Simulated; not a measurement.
**BAs: one crystal by all-electron and frozen-core methods**

Aim: solve BAs at one geometry with all-electron LAPW, PAW on the default files and all-electron PAW on datasets made for the crystal, and see where they agree.

Program: an electronic-structure code. Level of theory: DFT PBE, scalar-relativistic. These are calculated values, not measurements.

**The experiment to reproduce.**

“Basic Physical Properties of Cubic Boron Arsenide”, 2019, arxiv:1911.11281 reports, for a bulk crystal of BAs at 300 K: band gap 1.82 eV (indirect).

The results are compared with them further down.

**1. The structure to begin with**

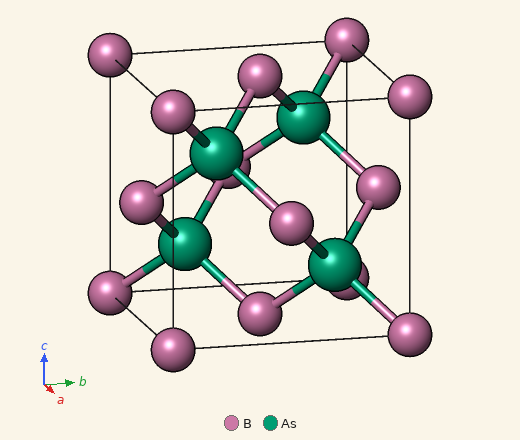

The starting structure, seen slightly off an axis (boron pink, arsenic teal). Atoms on the faces are drawn again on the opposite ones. The cell drawn here is the conventional one.

Coordinates:

```cif
data_structure
_symmetry_space_group_name_H-M 'F-43m'
_symmetry_Int_Tables_number 216
_cell_length_a 4.7770
_cell_length_b 4.7770
_cell_length_c 4.7770
_cell_angle_alpha 90.000
_cell_angle_beta 90.000
_cell_angle_gamma 90.000
_cell_volume 109.01
loop_
_atom_site_label
_atom_site_type_symbol
_atom_site_symmetry_multiplicity
_atom_site_Wyckoff_symbol
_atom_site_fract_x
_atom_site_fract_y
_atom_site_fract_z
_atom_site_occupancy
B1 B 4 a 0.00000 0.00000 0.00000 1
As1 As 4 c 0.25000 0.25000 0.25000 1
```

The file gives the conventional cell by its symmetry; the runs use the cell typed in the input.

Structure: COD 9008833, as refined from experiment and not relaxed.

Atoms are numbered in the order of the input: B1, As2.

**2. All-electron LAPW**

input.yaml reads:

```yaml
crystal:
  lattice:
    - [0.0, 2.3885, 2.3885]
    - [2.3885, 0.0, 2.3885]
    - [2.3885, 2.3885, 0.0]
  atoms:
    - { symbol: B, position: [0.0, 0.0, 0.0] }
    - { symbol: As, position: [0.75, 0.75, 0.75] }
kpoints:
  mp_grid: { grid: [13, 13, 13] }
  band_path:
    path:
      - [0.0, 0.0, 0.0]
      - [-0.5, -0.5, 0.0]
      - [-0.375, -0.375, 0.25]
      - [-0.375, 0.0, 0.375]
      - [0.0, 0.0, 0.0]
      - [0.0, 0.0, 0.5]
      - [-0.5, -0.25, 0.25]
      - [-0.5, -0.5, 0.0]
    npoints: 8
scf:
  occupations: { method: fermi_dirac, width: 0.05 }
hamiltonian:
  xc: pbe
  pseudopotentials: { kind: all_electron, lapw: { basis_error: 0.0005 } }
output:
  forces: true
  stress: true
  eigenvalues: true
  populations: true
  dos: { projected: true, de: 0.2, e_range: [-14, 8] }
```

Standard output:

```text
B: projections on atomic orbitals take those of the free atom 1s2 2s2 2p1, of charge +0.00 (hamiltonian.pseudopotentials.projection_atoms)
As: projections on atomic orbitals take those of the free atom 1s2 2s2 2p6 3s2 3p6 3d10 4s2 4p3, of charge +0.00 (hamiltonian.pseudopotentials.projection_atoms)
LAPW: plane waves up to 9.494 Å⁻¹, error target 5.0e-4 eV per atom; small_component_spin mean_spin; B in spheres of 0.856 Å, 5 of its electrons in bands, Dirac shells []; As in spheres of 1.212 Å, 23 of its electrons in bands, Dirac shells []
Engine: dft
Pseudopotentials: kind: all_electron
Pseudopotential: B, LAPW, valence charge 5, Koelling and Harmon's equation, gaussian nucleus
Pseudopotential: As, LAPW, valence charge 23, Koelling and Harmon's equation, gaussian nucleus
Functional definition: PBE
  parameter kappa = 0.804
  parameter beta = 0.06672455060314922
  exchange = pbe_x(kappa = kappa, mu = beta*pi^2/3)
  correlation = pbe_c(beta = beta)
Crystal: 2 atoms, lattice volume = 27.252 Å³
Basis set: ecut = 343.4500905589429 eV, 411 PW (Γ), exchange–correlation at level 2
Bands: 18, of which v1, the nominal top of the filled ones, is band 14 counted from 1 (13 counted from 0)
Symmetry: 24 space group operations
Space group: F-43m (ITA 216), of the structure as read, at distance tolerance 3.0e-5 Å
k-points: 84 of 2197 (time reversal used)
Non-local potential: B, projectors of the file, none
Non-local potential: As, projectors of the file, none
Initial density: superposition of atomic densities (chi_scale 0.1, normalization cell, long waves kept (reshape's long-wave potential 0.00 eV rms))
Initial wavefunctions: plane waves of lowest kinetic energy (no species holds an atomic orbital)
Functional: x = pbe(κ = 0.804, μ = 0.2195149727645171), c = pbe(β = 0.06672455060314922)
iter 1 solved again at ethr=6.55e-3 eV; its pass at ethr=1.00e-1 eV (dr2=1.83e0 eV) is discarded
SCF iter   1: F=—  HF=-62200.787126 eV  |F-HF|=—  |Δ(HF+E_count)|=         —  Δρ=7.15e-2  dr2=1.84e0  ethr=6.55e-3  ⟨swp⟩=2.0  Hψ=10050  notcnv=0
preconditioner: auto → none  [insulator: Δε(μ)=1.733 eV  Ē_g=12.439 eV  σ=0.050 eV  W_gap=1.00  n_scr=14 (ndim 8)  ℏωp=20.1 eV  f_vac=0.000  D(μ)=0.00/eV (n_scr^D=0)  ε∞_Penn≈3.6]
iter 2 solved again at ethr=5.21e-4 eV; its pass at ethr=6.55e-3 eV (dr2=1.46e-1 eV) is discarded
SCF iter   2: F=—  HF=-62200.207508 eV  |F-HF|=—  |Δ(HF+E_count)|=   5.80e-1  Δρ=2.38e-2  dr2=1.46e-1  ethr=5.21e-4  ⟨swp⟩=2.0  Hψ=7873  notcnv=0
SCF iter   3: F=—  HF=-62200.170513 eV  |F-HF|=—  |Δ(HF+E_count)|=   3.70e-2  Δρ=1.02e-2  dr2=2.31e-2  ethr=5.20e-4  ⟨swp⟩=2.0  Hψ=4284  notcnv=0
SCF iter   4: F=—  HF=-62200.169025 eV  |F-HF|=—  |Δ(HF+E_count)|=         —  Δρ=2.87e-3  dr2=1.95e-3  ethr=8.26e-5  ⟨swp⟩=2.0  Hψ=4273  notcnv=0
the basis was enlarged: its passes take 246.2 KiB over the memory plan, 1 of 1 planned eigensolver slots
SCF iter   5: F=—  HF=-62200.168211 eV  |F-HF|=—  |Δ(HF+E_count)|=   8.14e-4  Δρ=5.57e-4  dr2=5.62e-5  ethr=6.98e-6  ⟨swp⟩=2.5  Hψ=4018  notcnv=0
SCF iter   6: F=—  HF=-62200.168254 eV  |F-HF|=—  |Δ(HF+E_count)|=   4.29e-5  Δρ=7.64e-5  dr2=1.14e-6  ethr=2.01e-7  ⟨swp⟩=3.0  Hψ=4215  notcnv=0
SCF iter   7: F=-62200.168256 eV  HF=-62200.168256 eV  |F-HF|=1.63e-8  |Δ(HF+E_count)|=   1.66e-6  Δρ=6.69e-6  dr2=9.96e-9  ethr=4.08e-9  ⟨swp⟩=3.0  Hψ=4255  notcnv=0
SCF 1 converged in 7 iterations: F = -62200.168256 eV  dr2 = 9.96e-9
NSCF: frozen V_eff on 57 k-points
SCF converged after 7 iterations
Free energy (F): -62200.168256 eV
Harris-Foulkes:  -62200.168256 eV  (|F-HF|=1.63e-8)
Internal energy: -62200.168256 eV  (E = F + TS)
E sigma→0 (E₀):  -62200.168256 eV
Entropy (-TS):   -0.000000 eV (-0.000 meV/atom)
Fermi energy:    12.303392 eV
--- Per-component energies (eV) ---
  E_band       = -1573.269964
  E_kinetic    = 63570.661434
  E_xc         = -2393.729409
  E_electrostatic = -123377.100281  (all electrons and nuclei)
  E_smearing   = -0.000000  (= −TS)
  E_closure    = 0.000000  (closes the sum)
  E_atoms      = -62188.745975  (free atoms, spherical and without spin; not in F)
  Σ components = -62200.168256   (vs F -62200.168256, Δ=0.00e0)
  Basis errors (estimates in eV, not in F): energy 2.6e-4 per atom: plane waves 2.5e-4 (1.5e-4 summed), levels above the bands 2.5e-81, relativity 1.9e-8, radial functions 1.0e-5, core shells 3.5e-12; eigenvalues (radial functions only) 1.3e-6; not estimated: angular momenta, meshes, grids; target (lapw.basis_error) 5.0e-4; muffin-tin radii B 0.856 Å, As 1.212 Å
--- Forces (eV/Å), atoms counted from 1 ---
  atom   1  B     -0.00000000    -0.00000000    -0.00000000
  atom   2  As     0.00000000     0.00000000     0.00000000
  max |Σ_I F_I| component: 2.78e-17 eV/Å
--- Stress (GPa, compression-positive) ---
        2.732910       0.000000      -0.000000
        0.000000       2.732910       0.000000
       -0.000000       0.000000       2.732910
  P = ⅓ Tr σ = 2.7329 GPa (27.329 kbar)
--- Band table (eV; the first three rows and the last of 84) ---
  k-point 0: bands = ["-173.6633", "-162.0340", "-117.0370", "-117.0370", "-117.0370", "-24.1019", "-24.1019", "-24.1019", "-24.0799", "-24.0799", "-3.6739", "11.7241", "11.7241", "11.7241", "15.0084", "15.0084", "15.0084", "16.4088"]
  k-point 1: bands = ["-173.6633", "-162.0340", "-117.0370", "-117.0370", "-117.0370", "-24.1017", "-24.1014", "-24.1014", "-24.0799", "-24.0799", "-3.5766", "10.8166", "11.5354", "11.5354", "15.1520", "15.2573", "15.2573", "16.9487"]
  k-point 2: bands = ["-173.6633", "-162.0340", "-117.0370", "-117.0370", "-117.0370", "-24.1012", "-24.1002", "-24.1002", "-24.0798", "-24.0798", "-3.2876", "9.0779", "11.1195", "11.1195", "15.0634", "15.8017", "15.8017", "18.1674"]
  k-point 83: bands = ["-173.6633", "-162.0340", "-117.0371", "-117.0371", "-117.0370", "-24.0988", "-24.0945", "-24.0866", "-24.0825", "-24.0768", "0.5747", "3.7202", "6.1317", "6.8204", "16.7607", "17.4712", "18.2533", "19.6197"]
--- Löwdin populations: 2 sites ---
  site symbol       q [e]
     0      B      5.6070
     1     As     32.3548
  spilling = 0.001004 (of n_electrons = 38.000000)
```

Run time: 28 s. Hardware: 1 thread, shared host.

Read from it: pressure 2.73 GPa; gap 1.19 eV, indirect from Γ to Γ–X.

Levels at the path's labelled points, in eV from the valence-band top:

```tsv
point	band 11	band 12	band 13	band 14	band 15	band 16	band 17
Γ	-15.40	0.00	0.00	0.00	3.28	3.28	3.28
X	-11.22	-8.52	-4.07	-4.07	1.44	1.45	11.40
U	-11.26	-8.13	-5.94	-3.48	2.05	5.56	9.24
K	-11.26	-8.13	-5.94	-3.48	2.05	5.56	9.24
Γ	-15.40	0.00	0.00	0.00	3.28	3.28	3.28
L	-12.53	-8.78	-1.82	-1.82	2.70	4.80	4.80
W	-11.06	-8.05	-5.48	-5.19	5.27	5.95	6.82
X	-11.22	-8.52	-4.07	-4.07	1.44	1.45	11.40
```

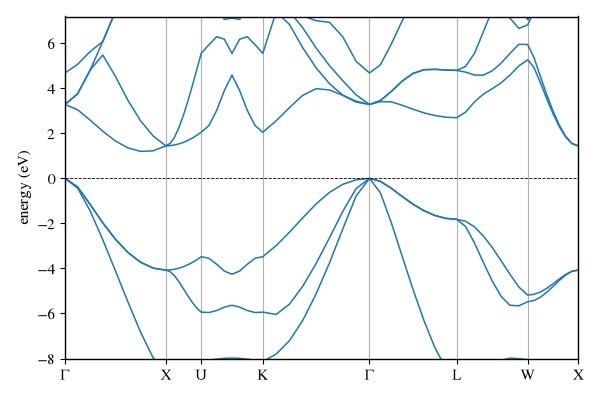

The leg U–K joins two equivalent points. Bands along the path, counted from its valence-band top.

States per cell in windows of 1 eV (zero at the valence-band top; grid of 0.20 eV, so sharp peaks spill over the borders):

```tsv
from	to	total	As 4p	B 2p	B 2s	As 4s
-10	-9	0.00	0.00	0.00	0.00	0.00
-9	-8	0.63	0.32	0.08	0.20	0.02
-8	-7	0.64	0.31	0.10	0.18	0.05
-7	-6	0.30	0.14	0.06	0.06	0.04
-6	-5	0.78	0.39	0.29	0.06	0.03
-5	-4	0.95	0.47	0.39	0.05	0.03
-4	-3	1.10	0.54	0.49	0.04	0.02
-3	-2	0.98	0.48	0.46	0.02	0.01
-2	-1	0.49	0.23	0.24	0.01	0.00
-1	0	0.13	0.06	0.07	0.00	0.00
0	1	0.00	0.00	0.00	0.00	0.00
1	2	0.20	0.04	0.07	0.04	0.02
2	3	0.66	0.15	0.24	0.10	0.08
3	4	1.33	0.27	0.52	0.18	0.19
4	5	1.05	0.36	0.34	0.11	0.07
5	6	1.18	0.37	0.39	0.12	0.09
```

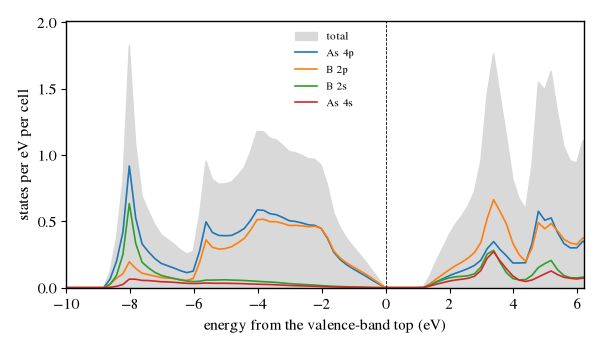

Density of states, total and projected.

**3. PAW on the default files**

Changes to input.yaml since step 2:

```diff
@@ -25,3 +25,3 @@
   xc: pbe
-  pseudopotentials: { kind: all_electron, lapw: { basis_error: 0.0005 } }
+  pseudopotentials: { kind: paw }
 output:
@@ -30,3 +30,5 @@
   eigenvalues: true
+  efg: { contact_densities: true }
   populations: true
+  bader: true
   dos: { projected: true, de: 0.2, e_range: [-14, 8] }
```

Standard output:

```text
[... 1 set-up line as earlier in the session ...]
Pseudopotentials: kind: paw
Pseudopotential: B, paw, valence charge 3, recommended cutoff 420 eV (normal)
Pseudopotential: As, paw, valence charge 15, recommended cutoff 420 eV (normal)
[... 5 set-up lines as earlier in the session ...]
Crystal: 2 atoms, lattice volume = 27.252 Å³
Basis set: ecut = 420 eV, 531 PW (Γ), exchange–correlation on 48×48×48 points (8 copies of the dense FFT grid, shifted against one another)
Bands: 13, of which v1, the nominal top of the filled ones, is band 9 counted from 1 (8 counted from 0)
[... 2 set-up lines as earlier in the session ...]
k-points: 84 of 2197 (time reversal used)
Non-local potential: B, projectors of the file, l = 0: 2, l = 1: 2, l = 2: 1
Non-local potential: As, projectors of the file, l = 0: 2, l = 1: 2, l = 2: 3, l = 3: 1
PAW form: soft (Blöchl's): semilocal exchange-correlation on the pseudo side does not see the compensation charge
PAW one-centre angular grid: B, 110 points (default); XC on 64 Gauss nodes
PAW one-centre angular grid: As, 590 points (default); XC on 64 Gauss nodes
Initial density: superposition of atomic densities (neutral atoms: chi_scale 0, normalization atom), corrected by the library's trained network
Initial wavefunctions: pseudopotential atomic-orbital guess
[... 1 set-up line as earlier in the session ...]
SCF iter   1: F=—  HF=-5012.100538 eV  |F-HF|=—  |Δ(HF+E_count)|=         —  Δρ=8.00e-4  dr2=1.05e-4  ethr=1.77e-3  ⟨swp⟩=5.5  Hψ=6201  notcnv=0
preconditioner: auto → none  [insulator: Δε(μ)=1.190 eV  Ē_g=12.414 eV  σ=0.050 eV  W_gap=1.00  n_scr=8 (ndim 8)  ℏωp=20.1 eV  f_vac=0.001  D(μ)=0.00/eV (n_scr^D=0)  ε∞_Penn≈3.6]
SCF iter   2: F=—  HF=-5012.100580 eV  |F-HF|=—  |Δ(HF+E_count)|=   4.19e-5  Δρ=4.42e-4  dr2=3.23e-5  ethr=5.82e-7  ⟨swp⟩=2.8  Hψ=2593  notcnv=0
SCF iter   3: F=—  HF=-5012.100605 eV  |F-HF|=—  |Δ(HF+E_count)|=   2.54e-5  Δρ=2.44e-4  dr2=5.33e-6  ethr=1.79e-7  ⟨swp⟩=2.3  Hψ=1738  notcnv=0
SCF iter   4: F=—  HF=-5012.100630 eV  |F-HF|=—  |Δ(HF+E_count)|=   2.42e-5  Δρ=4.85e-5  dr2=8.18e-7  ethr=2.96e-8  ⟨swp⟩=2.4  Hψ=1841  notcnv=0
iter 5 did not close the SCF: its close was put off for the readings that it lacked (scf_convergence_deferred on its scf_iter line)
SCF iter   5: F=-5012.100630 eV  HF=-5012.100630 eV  |F-HF|=1.88e-8  |Δ(HF+E_count)|=   1.13e-7  Δρ=1.05e-5  dr2=3.65e-8  ethr=4.54e-9  ⟨swp⟩=2.0  Hψ=1841  notcnv=0
SCF iter   6: F=-5012.100630 eV  HF=-5012.100630 eV  |F-HF|=9.31e-9  |Δ(HF+E_count)|=   2.36e-9  Δρ=4.49e-6  dr2=5.71e-9  ethr=2.03e-10  ⟨swp⟩=2.1  Hψ=3389  notcnv=0
SCF 1 converged in 6 iterations: F = -5012.100630 eV  dr2 = 5.71e-9
NSCF: frozen V_eff on 57 k-points
SCF converged after 6 iterations
Free energy (F): -5012.100630 eV
Harris-Foulkes:  -5012.100630 eV  (|F-HF|=9.31e-9)
Internal energy: -5012.100630 eV  (E = F + TS)
E sigma→0 (E₀):  -5012.100630 eV
Entropy (-TS):   -0.000000 eV (-0.000 meV/atom)
Fermi energy:    11.703601 eV
--- Per-component energies (eV) ---
  E_band       = -210.291474
  E_kinetic    = 152.074837
  E_local      = -1693.913719  (includes V_loc(G=0)·N_el)
  E_nonlocal   = -657.791296
  E_hartree    = 940.031486
  E_xc         = -111.431506
  E_vxc        = -117.663156  (∫ρ·V_xc dr)
  E_paw        = -1915.295441  (= ΣΔE_a)
  E_vpaw       = 226.942290  (= ΣTr[D̂ρ^β])
  E_aug_tail   = 0.000007  (compensation charges beyond the density's cutoff)
  E_ewald      = -1725.774997
  E_smearing   = -0.000000  (= −TS)
  E_closure    = 0.000000  (closes the sum)
  Σ components = -5012.100630   (vs F -5012.100630, Δ=0.00e0)
--- Forces (eV/Å), atoms counted from 1 ---
  atom   1  B     -0.00000000    -0.00000000    -0.00000000
  atom   2  As     0.00000000     0.00000000     0.00000000
  max |Σ_I F_I| component: 4.81e-16 eV/Å
--- Stress (GPa, compression-positive) ---
        2.770484       0.000000      -0.000000
        0.000000       2.770484       0.000000
       -0.000000       0.000000       2.770484
  P = ⅓ Tr σ = 2.7705 GPa (27.705 kbar)
--- PAW observables at the nuclei: V_zz in 10²¹ V/m², potentials from the cell's mean, atoms counted from 1 ---
  atom   1  B  V_zz =    +0.000000   η = 0.0000   by run symmetry: forbidden
            electrostatic potential = -326.801878 V   contact ρ = 486.289680 e/Å³
  atom   2  As V_zz =    +0.000000   η = 0.0000   by run symmetry: forbidden
            electrostatic potential = -4516.290803 V   contact ρ = 235480.810173 e/Å³
--- Band table (eV; the first three rows and the last of 84) ---
  k-point 0: bands = ["-24.6854", "-24.6854", "-24.6854", "-24.6631", "-24.6631", "-4.2777", "11.1256", "11.1256", "11.1256", "14.4066", "14.4066", "14.4066", "15.7991"]
  k-point 1: bands = ["-24.6852", "-24.6850", "-24.6850", "-24.6631", "-24.6631", "-4.1804", "10.2173", "10.9366", "10.9366", "14.5495", "14.6556", "14.6556", "16.3404"]
  k-point 2: bands = ["-24.6847", "-24.6837", "-24.6837", "-24.6630", "-24.6630", "-3.8911", "8.4779", "10.5205", "10.5205", "14.4596", "15.1999", "15.1999", "17.5607"]
  k-point 83: bands = ["-24.6824", "-24.6780", "-24.6700", "-24.6657", "-24.6600", "-0.0258", "3.1191", "5.5314", "6.2205", "16.1592", "16.8680", "17.6505", "19.0164"]
--- Löwdin populations: 2 sites ---
  site symbol       q [e]
     0      B      3.5943
     1     As     14.3678
  spilling = 0.002106 (of n_electrons = 18.000000)
--- Bader charges: 2 sites ---
  site symbol  charge [e]  shift [e]
     0      B      0.1258     0.0154
     1     As     -0.1258     0.0154
  estimated error of the sums over rays = 3.6e-4 e
```

It took 21 s on 1 thread, shared host.

Result: pressure 2.77 GPa; gap 1.19 eV, indirect from Γ to Γ–X.

```tsv
atom	Bader charge (e)	basin volume (Å³)
B1	+0.13	8.95
As2	-0.13	18.30
```

**4. All-electron PAW on datasets made for the crystal**

Changes to input.yaml since step 3:

```diff
@@ -25,3 +25,3 @@
   xc: pbe
-  pseudopotentials: { kind: paw }
+  pseudopotentials: { kind: all_electron, datasets: crystal }
 output:
@@ -31,4 +31 @@
   efg: { contact_densities: true }
-  populations: true
-  bader: true
-  dos: { projected: true, de: 0.2, e_range: [-14, 8] }
```

Standard output, cut to the lines that bear on the results:

```text
[...]
[... 1 set-up line as earlier in the session ...]
Pseudopotential: B, paw, valence charge 3, recommended cutoff 260 eV (normal), Koelling and Harmon's equation, gaussian nucleus
Pseudopotential: As, paw, valence charge 15, recommended cutoff 260 eV (normal), Koelling and Harmon's equation, gaussian nucleus
[... 1 set-up line as earlier in the session ...]
[...]
Crystal: 2 atoms, lattice volume = 27.252 Å³
Basis set: ecut = 260 eV, 259 PW (Γ), exchange–correlation on 40×40×40 points (8 copies of the dense FFT grid, shifted against one another)
Bands: 8, of which v1, the nominal top of the filled ones, is band 4 counted from 1 (3 counted from 0)
[... 2 set-up lines as earlier in the session ...]
k-points: 84 of 2197 (time reversal used)
[...]
--- Forces (eV/Å), atoms counted from 1 ---
  atom   1  B     -0.00000000    -0.00000000     0.00000000
  atom   2  As     0.00000000    -0.00000000     0.00000000
[...]
--- Stress (GPa, compression-positive) ---
        2.730887       0.000000      -0.000000
        0.000000       2.730887       0.000000
       -0.000000       0.000000       2.730887
  P = ⅓ Tr σ = 2.7309 GPa (27.309 kbar)
  It holds what live shells' own plane waves past their cutoff add
--- PAW observables at the nuclei: V_zz in 10²¹ V/m², potentials from the cell's mean, atoms counted from 1 ---
  atom   1  B  V_zz =    -0.000000   η = 0.0000   by run symmetry: forbidden
            electrostatic potential = -326.867474 V   contact ρ = 486.311954 e/Å³
  atom   2  As V_zz =    +0.000000   η = 0.0000   by run symmetry: forbidden
            electrostatic potential = -4516.176985 V   contact ρ = 235552.116845 e/Å³
--- Band table (eV; the first three rows and the last of 84) ---
  k-point 0: bands = ["-3.6738", "11.7241", "11.7241", "11.7241", "15.0084", "15.0084"]
[...]
```

It took 10 s on 1 thread, shared host.

This run gives: pressure 2.73 GPa; gap 1.19 eV, indirect from Γ to Γ–X.

```tsv
atom	contact density (e/Å³)
B1	486.312
As2	235552.1
```

**5. Side by side**

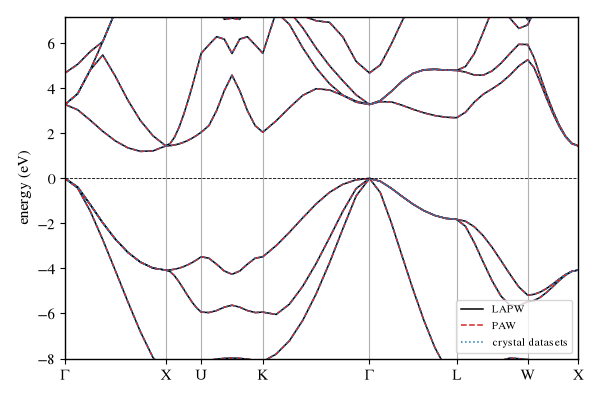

The leg U–K joins two equivalent points. Bands of 3 runs (LAPW; PAW; crystal datasets) drawn together, counted from each run's valence-band top.

| method | pressure (GPa) | gap (eV) | SCF cycles, all passes |
| --- | --- | --- | --- |
| LAPW | 2.73 | 1.19 | 7 |
| PAW | 2.77 | 1.19 | 6 |
| crystal datasets | 2.73 | 1.19 | 7 |

**6. Summary of results**

| quantity | value |
| --- | --- |
| pressure | LAPW 2.73, PAW 2.77, crystal datasets 2.73 GPa |
| gap (LAPW) | 1.19 eV, indirect from Γ to Γ–X |
| Bader charges (PAW) | B1 +0.13, As2 -0.13 e |

At this geometry the cell is under compression of 2.7 GPa, so it would expand if let go. The gap is 1.19 eV, indirect from Γ to Γ–X. It is the Kohn-Sham gap of a semilocal functional, which mostly lies below the gap found in experiment. Measured gap of BAs: 1.82 eV (indirect; 300 K; “Basic Physical Properties of Cubic Boron Arsenide”, 2019, arxiv:1911.11281). This calculation gives 1.19 eV (-34.5 %). Semilocal functionals fall short of gaps. The calculation has no temperature and no excitons, and leaves out spin-orbit coupling. B 2p states make 52 % of the projected weight in the top eV of the valence band. The projection holds only the free atom's occupied shells (B 2s, B 2p, As 4s, As 4p in this range). PAW lies +0.04 GPa from LAPW in pressure and less than 0.01 eV in the gap.
